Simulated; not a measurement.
**Geometry relaxation of MoSi2**

The run: geometry relaxation of MoSi2 (I4/mmm, 3 atoms in the cell). Method and program: DFT, PBE, plane waves, PAW, no spin polarisation.

The structure derives from an entry of the Crystallography Open Database.

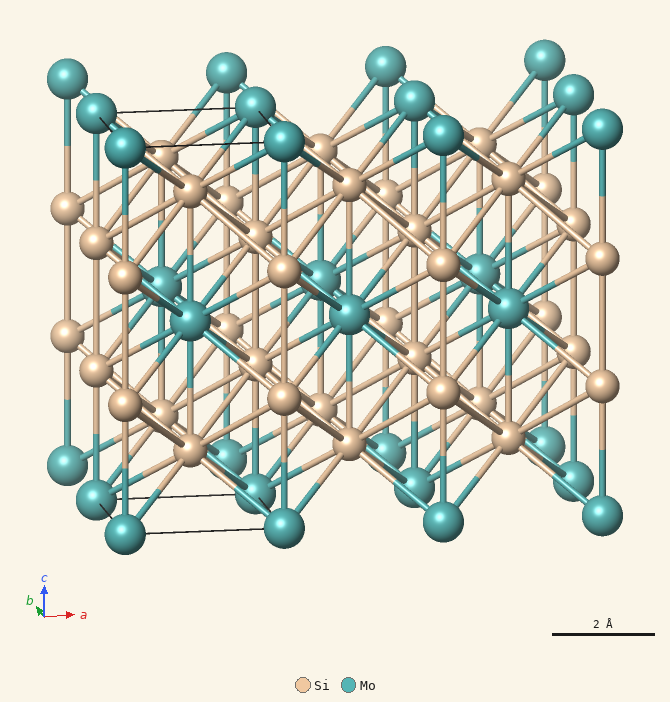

Fig. 1: The input geometry (ball-and-stick view of the cell 2 times as large as that of the calculation, set on its symmetry axes, repeated 3 × 2 × 1, seen slightly off an axis). Near neighbours in the crystal (not all of them lie inside the picture): Si has 5 Mo at 2.59 to 2.61 Å and 5 Si at 2.57 to 2.61 Å; Mo has 10 Si at 2.59 to 2.61 Å.

Summary:

```json
{"quantity": "outcome", "value": "converged"}
{"quantity": "space group (tolerance 0.01 Å)", "value": "I4/mmm (139)"}
{"quantity": "electrons treated", "value": "22"}
{"quantity": "free energy", "value": "−6229.1133 eV"}
{"quantity": "Fermi energy", "value": "16.303 eV"}
{"quantity": "gap on the k-point mesh", "value": "none (metallic)"}
{"quantity": "pressure", "value": "6.63 GPa"}
{"quantity": "final volume", "value": "39.53 Å³"}
{"quantity": "largest force (length of the vector) at the end", "value": "0.005 eV/Å"}
{"quantity": "final cell", "value": "a = 4.506 Å, b = 4.506 Å, c = 4.506 Å, α = 138.65°, β = 138.65°, γ = 59.91°"}
{"quantity": "hardware", "value": "1 thread of AMD EPYC (Zen 3), 189 GiB of memory available, shared host"}
{"quantity": "wall time", "value": "18 s"}
{"quantity": "peak memory", "value": "0.38 GiB"}
```

Remarks:

Settings noted for this run: volume x 0.97, shape and atoms relaxed. These settings are looser than, or depart from, a standard set-up, so the numbers are not reference values for this system. Results are sensitive to the k-point mesh.

The input:
```yaml
crystal:
  lattice:
    - [-1.592175075, 1.592175075, 3.8985780051]
    - [1.592175075, -1.592175075, 3.8985780051]
    - [1.592175075, 1.592175075, -3.8985780051]
  atoms:
    - { symbol: Si, position: [0.3350441693, 0.3350441693, 0.0] }
    - { symbol: Si, position: [0.6649558307, 0.6649558307, 0.0] }
    - { symbol: Mo, position: [0.0, 0.0, 0.0] }
basis:
  ecutwfc: 420
kpoints:
  mp_grid: { grid: [8, 8, 8] }
hamiltonian:
  xc: pbe
scf:
  occupations: { method: fermi_dirac, width: 0.15 }
output:
  forces: true
  stress: true
  eigenvalues: true
relax:
  adjacent_minimum: "off"
  f_tol: 0.01
  max_steps: 30
  cell: { stress_tol: 0.1, fix: [volume] }
```

Run as:
```bash
dft run input.yaml --threads 1 --pin off --max-ram 2560MiB --backend cpu --events-out ev --progress --plain --runs-dir out
```

The program's output:
```
Engine: dft, x86_64-unknown-linux-gnu
Pseudopotentials: kind: paw
Pseudopotential: Si, paw, valence charge 4, recommended cutoff 420 eV (normal), Si.paw
Pseudopotential: Mo, paw, valence charge 14, recommended cutoff 420 eV (normal), Mo.paw
Functional definition: PBE
  parameter kappa = 0.804
  parameter beta = 0.06672455060314922
  exchange = pbe_x(kappa = kappa, mu = beta*pi^2/3)
  correlation = pbe_c(beta = beta)
Crystal: 3 atoms, lattice volume = 39.532 Å³
Basis set: ecut = 420 eV, 769 PW (Γ), exchange–correlation on 64×64×64 points (8 copies of the dense FFT grid, shifted against one another)
Bands: 15, of which v1, the nominal top of the filled ones, is band 11 counted from 1 (10 counted from 0)
Symmetry: 16 space group operations
Space group: I4/mmm (ITA 139), of the structure as read, at distance tolerance 3.4e-5 Å
k-points: 59 of 512
Non-local potential: Si, projectors of the file, l = 0: 2, l = 1: 2, l = 2: 2
Non-local potential: Mo, projectors of the file, l = 0: 3, l = 1: 2, l = 2: 2, l = 3: 1
PAW form: soft (Blöchl's): semilocal exchange-correlation on the pseudo side does not see the compensation charge
PAW one-centre angular grid: Si, 110 points (default); XC on 64 Gauss nodes
PAW one-centre angular grid: Mo, 590 points (default); XC on 64 Gauss nodes
Initial density: superposition of atomic densities (neutral atoms: chi_scale 0, normalization atom), corrected by the library's trained network
Initial wavefunctions: pseudopotential atomic-orbital guess
Functional: x = pbe(κ = 0.804, μ = 0.2195149727645171), c = pbe(β = 0.06672455060314922)
SCF iter   1: F=—  HF=-6229.114401 eV  |F-HF|=—  |Δ(HF+E_count)|=         —  Δρ=4.47e-3  dr2=7.76e-3  ethr=1.77e-3  ⟨swp⟩=5.0  Hψ=4933  notcnv=0
preconditioner: auto → Kerker (q_TF=auto, 2.474 Å⁻¹)  [metal: Δε(μ)=0.334 eV  Ē_g=7.855 eV  σ=0.150 eV  W_gap=0.42  n_scr=10 (ndim 8)  ℏωp=22.1 eV  f_vac=0.000  D(μ)=0.29/eV (n_scr^D=0)]
SCF iter   2: F=—  HF=-6229.113409 eV  |F-HF|=—  |Δ(HF+E_count)|=   9.92e-4  Δρ=2.41e-3  dr2=2.23e-3  ethr=3.53e-5  ⟨swp⟩=1.1  Hψ=1366  notcnv=0
SCF iter   3: F=—  HF=-6229.112984 eV  |F-HF|=—  |Δ(HF+E_count)|=   4.26e-4  Δρ=4.72e-4  dr2=1.71e-4  ethr=1.02e-5  ⟨swp⟩=2.5  Hψ=1459  notcnv=0
SCF iter   4: F=—  HF=-6229.112948 eV  |F-HF|=—  |Δ(HF+E_count)|=   3.59e-5  Δρ=1.40e-4  dr2=5.92e-6  ethr=7.76e-7  ⟨swp⟩=2.2  Hψ=1166  notcnv=0
SCF iter   5: F=—  HF=-6229.112950 eV  |F-HF|=—  |Δ(HF+E_count)|=   1.81e-6  Δρ=2.38e-5  dr2=2.18e-7  ethr=2.69e-8  ⟨swp⟩=2.1  Hψ=1256  notcnv=0
SCF iter   6: F=-6229.112950 eV  HF=-6229.112950 eV  |F-HF|=1.52e-9  |Δ(HF+E_count)|=   9.45e-9  Δρ=4.11e-6  dr2=5.20e-9  ethr=4.55e-10  ⟨swp⟩=4.8  Hψ=3643  notcnv=0
SCF 1 converged in 6 iterations: F = -6229.112950 eV  dr2 = 5.20e-9
  greatest PAW one-centre occupation: 0.998 electrons in one spin orbital (limit 2), on the Mo atom at site 2 (counted from 0), in its partial waves of l = 0
relax step   1: F+E_penalty+E_count = -6229.11294960 eV  Δ(F+E_penalty+E_count) = +0.000e0 eV  max|allowed force component| = 6.993e-2 eV/Å  Δτ_max = 0.0000 Å  P = +6.729 GPa  Ω = 39.532 Å³  fix = [volume]  reactions: volume +6.729 GPa  (6 SCF iters, dr2 threshold 1.00e-7 eV, accepted)
Initial density: handed on by an earlier stage of this run
Initial wavefunctions: those handed on with the density
iter 1 solved again at ethr=6.58e-8 eV; its pass at ethr=3.10e-3 eV (dr2=1.45e-5 eV) is discarded
SCF iter   1: F=—  HF=-6229.113296 eV  |F-HF|=—  |Δ(HF+E_count)|=         —  Δρ=3.11e-4  dr2=2.37e-5  ethr=6.58e-8  ⟨swp⟩=2.7  Hψ=5350  notcnv=0
preconditioner: auto → Kerker (q_TF=auto, 2.474 Å⁻¹)  [metal: Δε(μ)=0.301 eV  Ē_g=7.848 eV  σ=0.150 eV  W_gap=0.39  n_scr=10 (ndim 8)  ℏωp=22.1 eV  f_vac=0.000  D(μ)=0.29/eV (n_scr^D=0)]
SCF iter   2: F=—  HF=-6229.113294 eV  |F-HF|=—  |Δ(HF+E_count)|=   1.23e-6  Δρ=1.67e-4  dr2=7.57e-6  ethr=6.58e-8  ⟨swp⟩=1.2  Hψ=973  notcnv=0
SCF iter   3: F=-6229.113292 eV  HF=-6229.113292 eV  |F-HF|=1.54e-7  |Δ(HF+E_count)|=   2.70e-6  Δρ=2.44e-5  dr2=2.67e-7  ethr=1.36e-9  ⟨swp⟩=3.0  Hψ=3672  notcnv=0
SCF 2 converged in 3 iterations: F = -6229.113292 eV  dr2 = 2.67e-7
relax step   2: F+E_penalty+E_count = -6229.11329164 eV  Δ(F+E_penalty+E_count) = -3.420e-4 eV  max|allowed force component| = 1.559e-2 eV/Å  Δτ_max = 0.0026 Å  P = +6.633 GPa  Ω = 39.532 Å³  energy of the carried Pulay correction = -4.968e-18 eV  fix = [volume]  reactions: volume +6.633 GPa  (3 SCF iters, dr2 threshold 3.00e-7 eV, accepted)
iter 1 solved again at ethr=2.70e-8 eV; its pass at ethr=3.10e-3 eV (dr2=5.94e-6 eV) is discarded
SCF iter   1: F=—  HF=-6229.113314 eV  |F-HF|=—  |Δ(HF+E_count)|=         —  Δρ=8.94e-5  dr2=7.16e-6  ethr=2.70e-8  ⟨swp⟩=2.0  Hψ=5251  notcnv=0
preconditioner: auto → Kerker (q_TF=auto, 2.474 Å⁻¹)  [metal: Δε(μ)=0.304 eV  Ē_g=7.848 eV  σ=0.150 eV  W_gap=0.39  n_scr=10 (ndim 8)  ℏωp=22.1 eV  f_vac=0.000  D(μ)=0.29/eV (n_scr^D=0)]
SCF iter   2: F=—  HF=-6229.113317 eV  |F-HF|=—  |Δ(HF+E_count)|=   3.27e-6  Δρ=4.41e-5  dr2=1.67e-6  ethr=2.70e-8  ⟨swp⟩=2.1  Hψ=1090  notcnv=0
SCF iter   3: F=—  HF=-6229.113317 eV  |F-HF|=—  |Δ(HF+E_count)|=   5.19e-7  Δρ=1.61e-5  dr2=2.84e-7  ethr=7.59e-9  ⟨swp⟩=2.4  Hψ=1270  notcnv=0
SCF iter   4: F=-6229.113317 eV  HF=-6229.113317 eV  |F-HF|=9.76e-10  |Δ(HF+E_count)|=   8.40e-8  Δρ=3.23e-6  dr2=2.54e-9  ethr=3.56e-10  ⟨swp⟩=4.1  Hψ=2856  notcnv=0
SCF 3 converged in 4 iterations: F = -6229.113317 eV  dr2 = 2.54e-9
relax step   3: F+E_penalty+E_count = -6229.11331651 eV  Δ(F+E_penalty+E_count) = -2.487e-5 eV  max|allowed force component| = 4.963e-3 eV/Å  Δτ_max = 0.0005 Å  P = +6.631 GPa  Ω = 39.532 Å³  energy of the carried Pulay correction = -4.968e-18 eV  fix = [volume]  reactions: volume +6.631 GPa  (4 SCF iters, dr2 threshold 7.83e-8 eV, accepted)
Initial wavefunctions: pseudopotential atomic-orbital guess (no wavefunctions were taken with the density)
iter 1 solved again at ethr=2.29e-8 eV; its pass at ethr=3.10e-3 eV (dr2=5.04e-6 eV) is discarded
SCF iter   1: F=—  HF=-6229.113313 eV  |F-HF|=—  |Δ(HF+E_count)|=         —  Δρ=3.76e-6  dr2=2.39e-9  ethr=2.29e-8  ⟨swp⟩=3.1  Hψ=7625  notcnv=0
preconditioner: auto → Kerker (q_TF=auto, 2.474 Å⁻¹)  [metal: Δε(μ)=0.303 eV  Ē_g=7.848 eV  σ=0.150 eV  W_gap=0.39  n_scr=10 (ndim 8)  ℏωp=22.1 eV  f_vac=0.000  D(μ)=0.29/eV (n_scr^D=0)]
SCF iter   2: F=—  HF=-6229.113317 eV  |F-HF|=—  |Δ(HF+E_count)|=   3.98e-6  Δρ=2.17e-6  dr2=1.07e-9  ethr=1.09e-11  ⟨swp⟩=2.1  Hψ=1409  notcnv=0
SCF iter   3: F=—  HF=-6229.113317 eV  |F-HF|=—  |Δ(HF+E_count)|=  1.42e-10  Δρ=6.70e-7  dr2=3.11e-10  ethr=4.85e-12  ⟨swp⟩=2.1  Hψ=1276  notcnv=0
SCF iter   4: F=-6229.113317 eV  HF=-6229.113317 eV  |F-HF|=1.46e-11  |Δ(HF+E_count)|=  5.46e-11  Δρ=2.42e-7  dr2=2.62e-11  ethr=1.00e-12  ⟨swp⟩=4.1  Hψ=2842  notcnv=0
SCF 4 converged in 4 iterations: F = -6229.113317 eV  dr2 = 2.62e-11
relax step   4: F+E_penalty+E_count = -6229.11331688 eV  Δ(F+E_penalty+E_count) = -3.730e-7 eV  max|allowed force component| = 4.963e-3 eV/Å  Δτ_max = 0.0000 Å  P = +6.631 GPa  Ω = 39.532 Å³  fix = [volume]  reactions: volume +6.631 GPa  stress off target by 4.26e-2 GPa on what of the cell is left free  SCF on the basis re-selected at this cell (its energy is not comparable with the rows above)  (4 SCF iters)
```

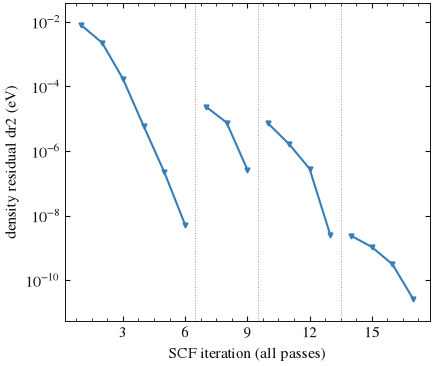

Fig. 2: Convergence of the self-consistent field: density residual dr2 against the SCF iteration. The dotted lines part the SCF passes of the relaxation: geometry steps, rejected trials and re-solves on a re-selected basis. The passes take 6, 3, 4 and 4 iterations.

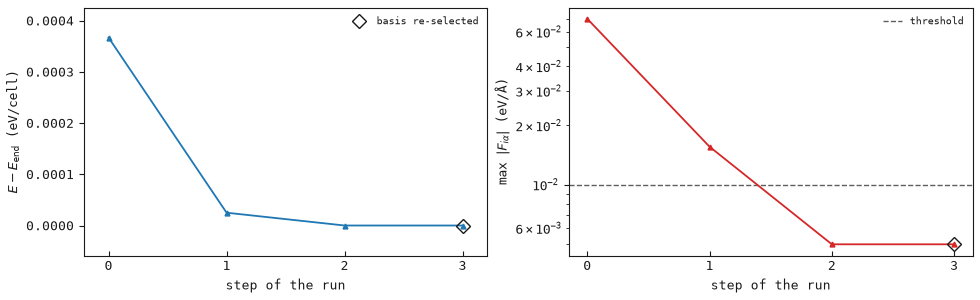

Fig. 3: Progress of the relaxation, step by step (the first geometry is step 0 here and step 1 in the log). The atoms keep their places relative to the cell (all moves are under 0.005 Å). Distances before and after: Si1–Si2 2.572 → 2.582 Å. The space group stays I4/mmm (No. 139). After 2 geometry steps the energy has fallen by 0.4 meV per cell of the calculation. The largest force component goes from 0.07 to 0.005 eV/Å. The pressure goes from 6.73 to 6.63 GPa. A last SCF at the same geometry on a re-selected plane-wave basis shifts the energy by next to nothing (0.0 meV per cell of the calculation). (Atoms are counted from 1 in the order of the input.)

```
basis re-selected at this cell: Δ(F+E_penalty+E_count) = -3.730e-7 eV, ΔP = -0.000 GPa vs the last step (what re-selecting the basis moved, of the pressure what is left beyond the Pulay correction that the steps carried, after the strain that the cell walked since its last selection, with what the two solves' SCF thresholds leave and, on support functions, any second-order correction that the steps lacked; it is no measure of the basis error at this ecutwfc). This SCF's stress stands 4.26e-2 GPa from its target on what of the cell is left free (relax.cell.stress_tol is 1.00e-1 GPa) and its largest allowed force component is 4.96e-3 eV/Å (relax.f_tol is 1.00e-2 eV/Å): within both
SCF converged after 4 iterations
Free energy (F): -6229.113317 eV
Harris-Foulkes:  -6229.113317 eV  (|F-HF|=1.46e-11)
Internal energy: -6229.087768 eV  (E = F + TS)
E sigma→0 (E₀):  -6229.100543 eV
Entropy (-TS):   -0.025549 eV (-8.516 meV/atom)
Fermi energy:    16.302893 eV
--- Per-component energies (eV) ---
  E_band       = -39.987151
  E_kinetic    = 533.059916
  E_local      = -1137.173068  (includes V_loc(G=0)·N_el)
  E_nonlocal   = 192.991884
  E_hartree    = 425.000989
  E_xc         = -299.153331
  E_vxc        = -329.726543  (∫ρ·V_xc dr)
  E_paw        = -4226.955941  (= ΣΔE_a)
  E_vpaw       = -149.141512  (= ΣTr[D̂ρ^β])
  E_aug_tail   = 0.000041  (compensation charges beyond the density's cutoff)
  E_ewald      = -1716.858257
  E_smearing   = -0.025549  (= −TS)
  E_closure    = 0.000000  (closes the sum)
  Σ components = -6229.113317   (vs F -6229.113317, Δ=0.00e0)
--- Forces (eV/Å), atoms counted from 1 ---
  atom   1  Si     0.00000000    -0.00000000    -0.00496255
  atom   2  Si    -0.00000000     0.00000000     0.00496255
  atom   3  Mo    -0.00000000     0.00000000     0.00000000
  max |Σ_I F_I| component: 6.94e-18 eV/Å
--- Stress (GPa, compression-positive) ---
        6.652591       0.000000       0.000000
        0.000000       6.652591       0.000000
        0.000000       0.000000       6.588751
  P = ⅓ Tr σ = 6.6313 GPa (66.313 kbar)
--- Band table (eV; the first three rows and the last of 59) ---
  k-point 0: bands = ["-44.3911", "-18.5592", "-18.4625", "-18.4625", "2.7445", "9.8200", "12.8966", "13.1819", "13.6407", "13.6407", "16.6988", "19.4299", "19.5658", "19.9119", "19.9119"]
  k-point 1: bands = ["-44.3853", "-18.5512", "-18.5019", "-18.4965", "3.2303", "10.2330", "11.8256", "12.5885", "13.3315", "14.7667", "15.1690", "18.6951", "19.7083", "20.0220", "20.1059"]
  k-point 2: bands = ["-44.3713", "-18.5892", "-18.5779", "-18.5326", "4.5696", "10.7050", "10.9857", "11.0792", "13.5257", "13.8231", "14.6598", "19.2568", "19.6998", "20.0212", "20.0814"]
  k-point 58: bands = ["-44.3904", "-18.5857", "-18.4643", "-18.4643", "4.6521", "6.1295", "12.6939", "14.0533", "15.7125", "15.7125", "15.8343", "15.8343", "16.8369", "21.0741", "21.6504"]
--- Relaxed structure (3 steps of the walk, 3 accepted, 1 SCFs on fresh bases) ---
  F+E_penalty+E_count = -6229.11331688 eV   max|allowed force component| = 4.963e-3 eV/Å   (the final SCF, on the basis selected at the relaxed cell)
  cell:  # Å, volume = 39.5319 Å³
    - [-1.5910471310171268, 1.5910471310171268, 3.9041076166839375]
    - [1.5910471310171268, -1.5910471310171268, 3.9041076166839375]
    - [1.5910471310171268, 1.5910471310171268, -3.9041076166839375]
  atoms:
    - { symbol: Si, position: [0.3346412986456999, 0.3346412986456999, 2.825106911602587e-35] }
    - { symbol: Si, position: [0.6653587013543, 0.6653587013543, 7.508073198506565e-35] }
    - { symbol: Mo, position: [1.854013046239224e-20, 1.8540130462392118e-20, -1.4175257413691091e-34] }
```

Trajectory as extended XYZ (Å, eV, eV/Å), 4 frames, from step=1 to step=4:
```
3
Lattice="-1.5922 1.5922 3.8986 1.5922 -1.5922 3.8986 1.5922 1.5922 -3.8986" Properties=species:S:1:pos:R:3:forces:R:3 step=1 energy=-6229.11295 pressure_GPa=6.73
Si    0.0000    0.0000    2.6124    0.0000   0.0000  -0.0699
Si    0.0000    0.0000    5.1848    0.0000   0.0000   0.0699
Mo    0.0000    0.0000    0.0000    0.0000   0.0000   0.0000
3
Lattice="-1.5908 1.5908 3.9054 1.5908 -1.5908 3.9054 1.5908 1.5908 -3.9054" Properties=species:S:1:pos:R:3:forces:R:3 step=2 energy=-6229.11329 pressure_GPa=6.63
Si    0.0000    0.0000    2.6144    0.0000   0.0000  -0.0156
Si    0.0000    0.0000    5.1965    0.0000   0.0000   0.0156
Mo    0.0000    0.0000    0.0000    0.0000   0.0000   0.0000
3
Lattice="-1.5910 1.5910 3.9041 1.5910 -1.5910 3.9041 1.5910 1.5910 -3.9041" Properties=species:S:1:pos:R:3:forces:R:3 step=3 energy=-6229.11332 pressure_GPa=6.63
Si    0.0000    0.0000    2.6130    0.0000   0.0000  -0.0050
Si    0.0000    0.0000    5.1953    0.0000   0.0000   0.0050
Mo    0.0000    0.0000    0.0000    0.0000   0.0000   0.0000
3
Lattice="-1.5910 1.5910 3.9041 1.5910 -1.5910 3.9041 1.5910 1.5910 -3.9041" Properties=species:S:1:pos:R:3:forces:R:3 step=4 energy=-6229.11332 pressure_GPa=6.63
Si    0.0000    0.0000    2.6130    0.0000   0.0000  -0.0050
Si    0.0000    0.0000    5.1953    0.0000   0.0000   0.0050
Mo    0.0000    0.0000    0.0000    0.0000   0.0000   0.0000
```
